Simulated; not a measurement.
# A point defect in ZnO: what the electrons do

Supercell: a = 8.46 Å, b = 8.46 Å, c = 12.51 Å, α = 105.93°, β = 107.53°, γ = 98.54°.

Theory: DFT PBE, scalar-relativistic, plane waves, PAW.

Core electrons are frozen (PAW), so the maps are meaningful between the atoms, not at the nuclei.

Part 1: The defect

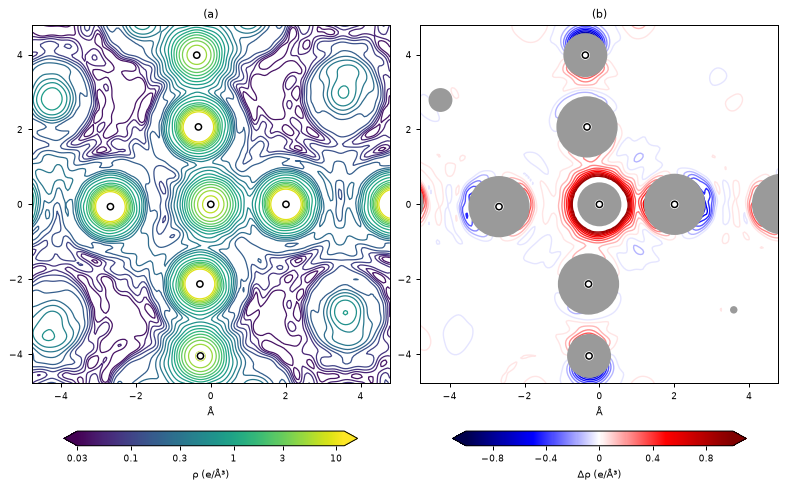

A point defect in ZnO, in a 64-site supercell (relaxed): (a) valence pseudo-density and (b) its difference from the perfect crystal, on a plane through the defect site (centre) and two of its neighbours; periodic copies of the defect may show near the edges. Circles mark nuclei; grey discs cover the cores in (b).

Host space group P4_2/mnm; k mesh 2×2×2, Gaussian smearing of 0.05 eV; spin-polarised. The host cell comes from a database of computed structures, not from a measurement. Periodic copies of the defect are only 8.5 Å apart, so its states may overlap. The defect started at one place with small seeded moments; other sites and spin states weren't tried.

Which defect is it: interstitial H, a zinc vacancy or interstitial O?

Answer. Interstitial O: the cell holds an extra atom off the host sites. Counted by group (filled d shells left out), the cell holds 6 valence electrons more than the perfect one.

Part 2: Spin

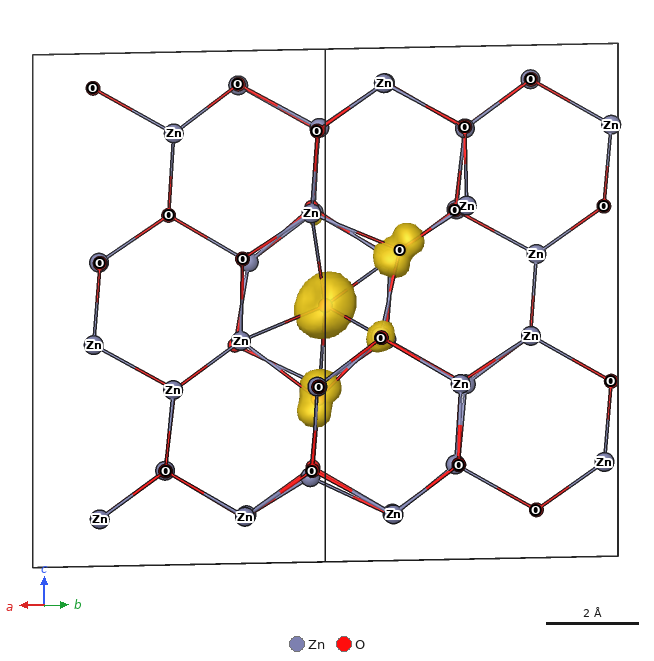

*Interstitial O in ZnO (64-site supercell, relaxed). Spin density (up less down): yellow surfaces at +0.15, none at −0.15 e/Å³, in the supercell (defect at the centre) seen along [110].*

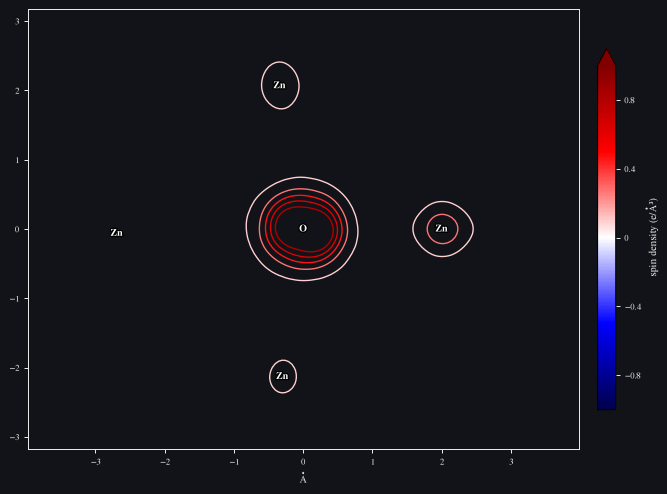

Also shown: a map on a plane through the defect site (centre) and two of its neighbours; periodic copies of the defect may show near the edges.

What does the spin density show?

Answer. The supercell carries 2.0 μB.
- The unpaired spin is localised: about 85 % of it stands above the even share that like atoms far from the site hold, and about 70 % lies on the eight atoms within 2.3 Å of the site, out of 65. The largest shares are on the O atom at the site (35 %) and two O atoms 2.2 Å from the site (25 % together).
- Shares are sums over atomic cells sized by the Bader volumes, so neighbours' cells catch the tails of the central atom's orbitals, and their own moments can be near zero or opposite.

Part 3: States near the Fermi level

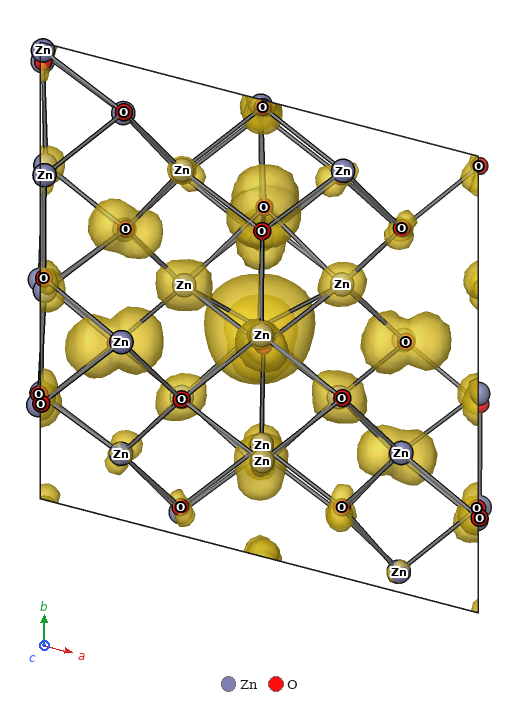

*Interstitial O in ZnO (64-site supercell, relaxed). Density of the Kohn–Sham states between −0.25 and +0.25 eV from the Fermi level, scaled to one electron: yellow surface at 0.01 1/Å³, in the supercell (defect at the centre) seen along the c axis.*

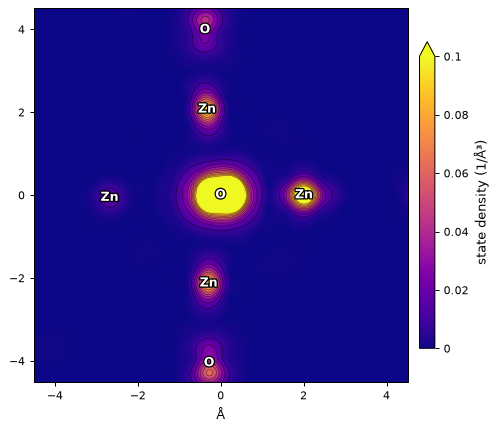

Also shown: a map on a plane through the defect site (centre) and two of its neighbours; periodic copies of the defect may show near the edges.

Describe this state.

Answer. The summed density of these states is partly localised: about 60 % of it stands above the even share that like atoms far from the site hold, and about 45 % lies on the eight atoms within 2.3 Å of the site, out of 65. The largest shares are on the O atom at the site (20 %), two O atoms 2.2 Å from the site (15 % together) and one O atom 2.6 Å from the site (under 10 %).
- Shares are sums over atomic cells sized by the Bader volumes.
- Projected on a minimal set of atomic orbitals, a measure other than the cells, its character is O 2p (80 %) and Zn 3d (20 %).
- The window holds 3.0 one-electron states a cell.
- The perfect supercell's gap on this k mesh is 0.8 eV (semilocal functionals narrow gaps, and a coarse mesh can miss the band edges).

Part 4: Changing the charge

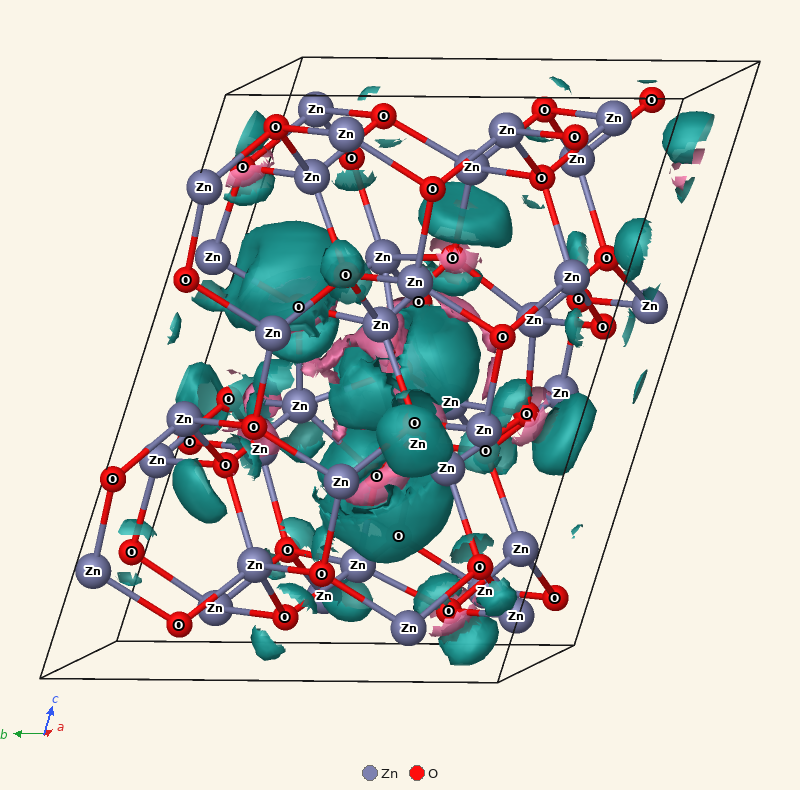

Interstitial O in ZnO (64-site supercell, charge −1 at the neutral defect's positions). Change of density from the neutral defect, for each electron added, positive where density is gained: teal surfaces at +0.004 and pink ones at −0.004 1/Å³, in the supercell (defect at the centre) seen at an oblique angle (the regions close to the nuclei are left out). Cores are masked to 0.8 Å (Zn) and 0.6 Å (O).

Host space group P4_2/mnm; k mesh 2×2×2, Gaussian smearing of 0.05 eV; spin-polarised; the charge is compensated by a uniform background, with no correction for the cell's size. The O atom has relaxed 0.8 Å away from where it was put; distances are from its end position. The host cell comes from a database of computed structures, not from a measurement. Periodic copies of the defect are only 8.5 Å apart, so its states may overlap. The defect started at one place with small seeded moments; other sites and spin states weren't tried.

Does the defect hold the charge?

Answer. The map is the change of the whole density, so it holds the host's screening as well as the carrier: about 30 % of it stands above the even share that like atoms far from the site hold, and about 30 % lies on the eight atoms within 2.3 Å of the site, out of 65. The largest shares are on the O atom at the site (10 %) and two O atoms 2.2 Å from the site (10 % together).
Shares are sums over atomic cells sized by the Bader volumes.
The moment goes from 2.0 to 1.0 μB.
The moment changes by about one μB, so the electron added is of one spin; this alone doesn't say whether it belongs to the defect or to a host band.

Timing: 5 timed runs behind this (inputs of 64 to 65 atoms) took 25 s to 14 min of wall time each (median 4.4 min), on 8 threads of Arm Neoverse V1. Launch command: `dft run input.yaml --threads 8 --pin off --max-ram 16384MiB --backend cpu --events-out ev --progress --plain --runs-dir out`. The machines were shared, and the program was a development build.
